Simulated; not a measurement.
**A Fermi-surface study of BaZn (Pm-3m)**

```yaml
crystal:
  lattice:
    - [4.07851, 0.00000, 0.00000]
    - [0.00000, 4.07851, 0.00000]
    - [0.00000, 0.00000, 4.07851]
  atoms:
    - { symbol: Ba, position: [0.00000, 0.00000, 0.00000] }
    - { symbol: Zn, position: [0.50000, 0.50000, 0.50000] }
```

The calculation used an electronic-structure code, DFT PBE, scalar-relativistic, plane waves, PAW; levels and slopes on a dense k mesh at the converged density. No spin polarisation. k mesh for the levels: 30×30×30. Unrelaxed database geometry. The cell comes from a database of computed structures, not from a measurement.

### 1. The sheets

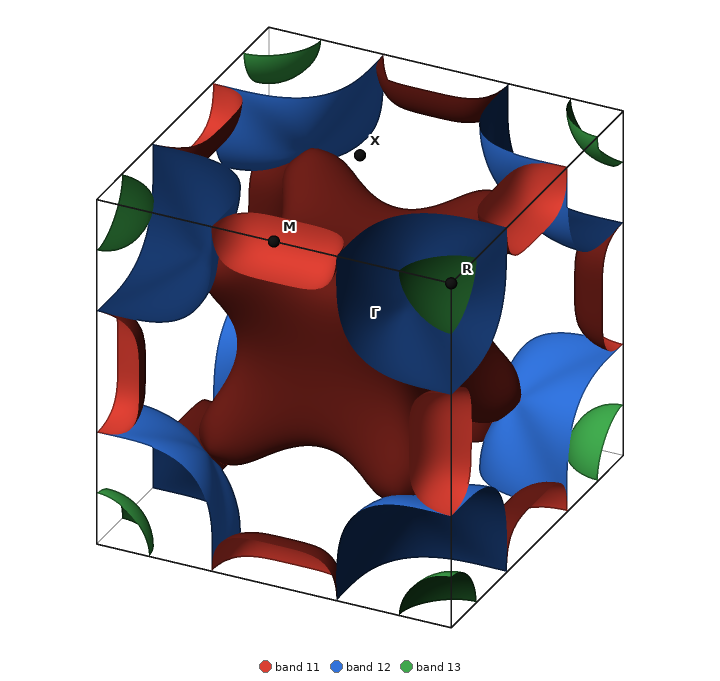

The figure shows the computed Fermi surface of this crystal. Each colour is one band. The brighter face of a sheet looks towards empty states.

Q: What does each sheet look like, and where are the electron and hole pockets?

A: Three bands cross the Fermi level; this is a three-dimensional metal.

Band 11: one hole pocket centred at Γ (16 % of the zone) and three hole pockets centred at M (each 1.4 % of the zone).
Band 12: one electron pocket centred at R (19 % of the zone).
Band 13: one electron pocket centred at R (1.3 % of the zone).
A pocket cut by a face of the zone is counted once with the part on the opposite face.

### 2. Speeds

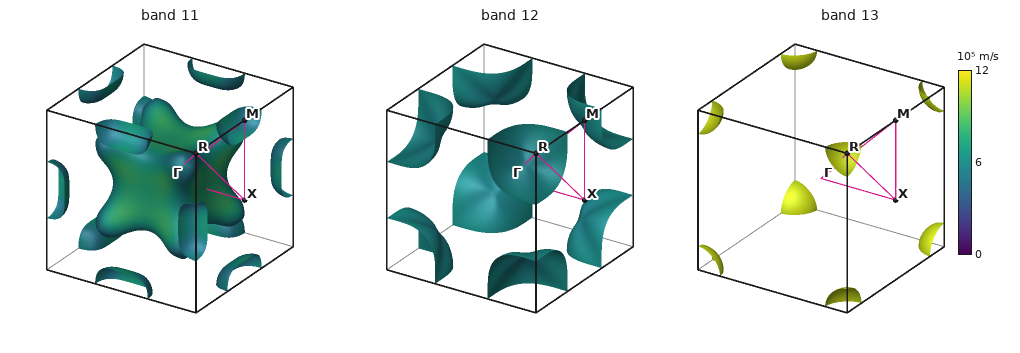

Fermi surface of this crystal, coloured by the Fermi speed.

Q: Give the range and mean of the Fermi speed for each band.

A: Band 11: 4.9 to 8.2 × 10⁵ m/s over most of the sheet, 6.3 × 10⁵ m/s on average over states. Band 12: 5.4 to 6.1 × 10⁵ m/s over most of the sheet, 5.8 × 10⁵ m/s on average over states. Band 13: 11 to 11 × 10⁵ m/s over most of the sheet, 11 × 10⁵ m/s on average over states.

Q: Which of these bands adds most to the density of states at the Fermi level?

A: Band 11, with 0.85 of 1.4 states/eV per cell.

### 3. Cuts and bands

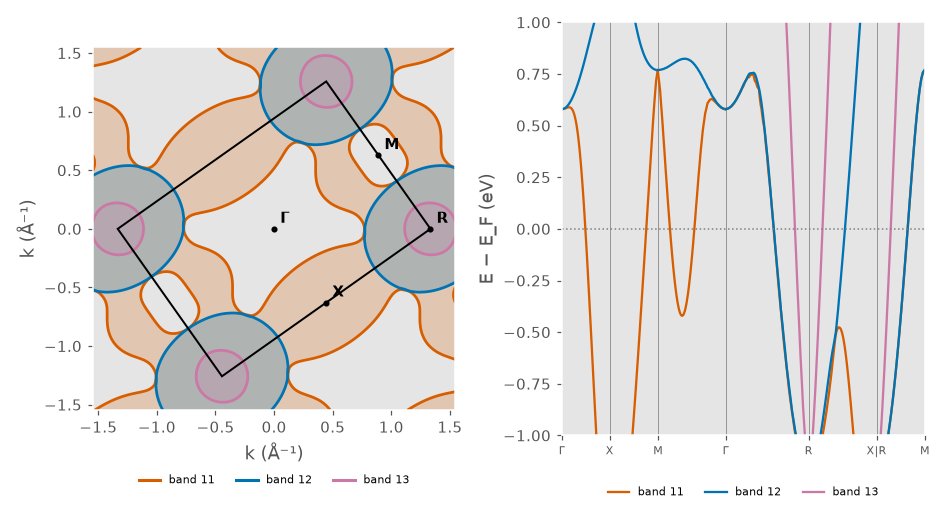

This crystal: cut through the Fermi surface in the plane through Γ, R and M, filled states shaded, and the bands that cross the Fermi level.

Q: For each band, read its level at the labelled points (eV from the Fermi level).

A:
| band | Γ | R | M | X |
| --- | --- | --- | --- | --- |
| band 11 | +0.58 | below | +0.77 | below |
| band 12 | +0.58 | below | +0.77 | above |
| band 13 | above | below | above | above |

Negative values are filled states; "above" and "below" lie outside the plotted window.

### 4. Weight on the atoms

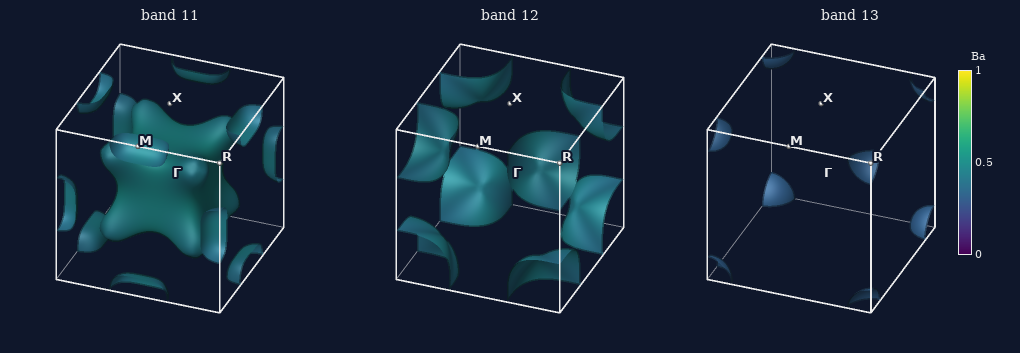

Fermi surface of this crystal, coloured by the weight of the states on Ba (Voronoi cells).

Q: On which elements do the states at the Fermi level lie?

A: Band 11: Zn (55 %) and Ba (45 %). Band 12: Zn (58 %) and Ba (42 %). Band 13: Zn (69 %) and Ba (31 %).

Spin-orbit coupling is left out; with Ba it can split, shift or remove sheets. Necks and pockets thinner than about two mesh steps aren't resolved, so separate pockets may in truth be joined.

Time for the whole run: 14 s on 1 thread of AMD EPYC 9R45 96-Core Processor (Zen 5), with other jobs on the host, peak memory 0.73 GiB.
